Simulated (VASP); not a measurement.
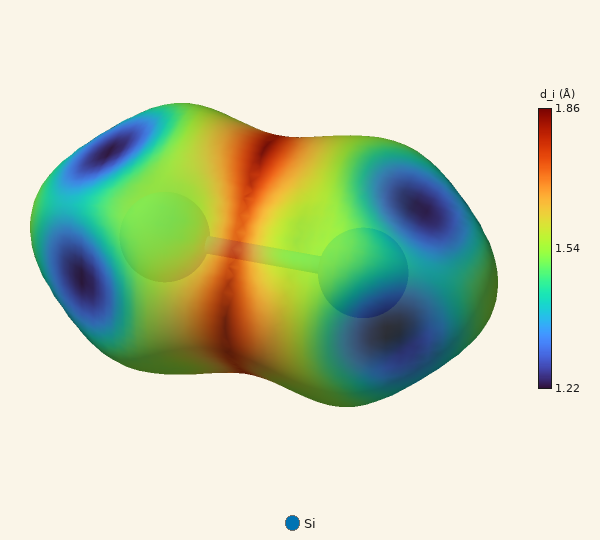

Hirshfeld surface computed for one Si2 unit (covalently bonded non-metal atoms) in YbCu$_{2}$Si$_{2}$ (I4/mmm, No. 139), coloured by d_i.

The surface is where the fragment's share of the procrystal density (the sum of the densities of spherically averaged neutral Hartree-Fock atoms) equals one half. d_i and d_e are the distances from the surface to the nearest nucleus inside and outside. From Rb on the atoms have core potentials, so only their outer electrons count.

Source of the atomic positions: a cell listed in the Materials Project, as set up for an electronic-structure calculation.

```
CELL_PARAMETERS angstrom
4.03660 0.00000 0.00000
0.00000 4.03660 0.00000
0.00000 0.00000 9.80320
ATOMIC_POSITIONS crystal
Yb 0.00000 0.00000 0.00000
Cu 0.50000 0.00000 0.25000
Cu 0.00000 0.50000 0.25000
Si 0.00000 0.00000 0.38076
Si 0.50000 0.50000 0.11924
Yb 0.50000 0.50000 0.50000
Cu 0.00000 0.50000 0.75000
Cu 0.50000 0.00000 0.75000
Si 0.50000 0.50000 0.88076
Si 0.00000 0.00000 0.61924
```

**What is the shortest distance from the fragment to an atom outside it?**

Si–Cu, 2.39 Å.

**How is the surface shared among contacts (nearest atom inside ··· nearest atom outside)?**

Si···Cu 66 %, Si···Yb 34 %. The surface faces 12 neighbours with more than 2 % of its area each: 8 Cu + 4 Yb.

**Give the size and shape of the surface.**

It encloses about 27.1 Å³, has an area of about 47 Å² and a globularity of 0.92 (1 for a sphere).

Time and hardware: the PBE single point behind this (5 atoms in its input) took 34 min of wall time on one MPI rank of Intel Xeon Platinum 8259CL (Skylake/Cascade Lake). The command was `mpirun -np 1 vasp_std > vasp.out`. The host was shared, so the time is rough.
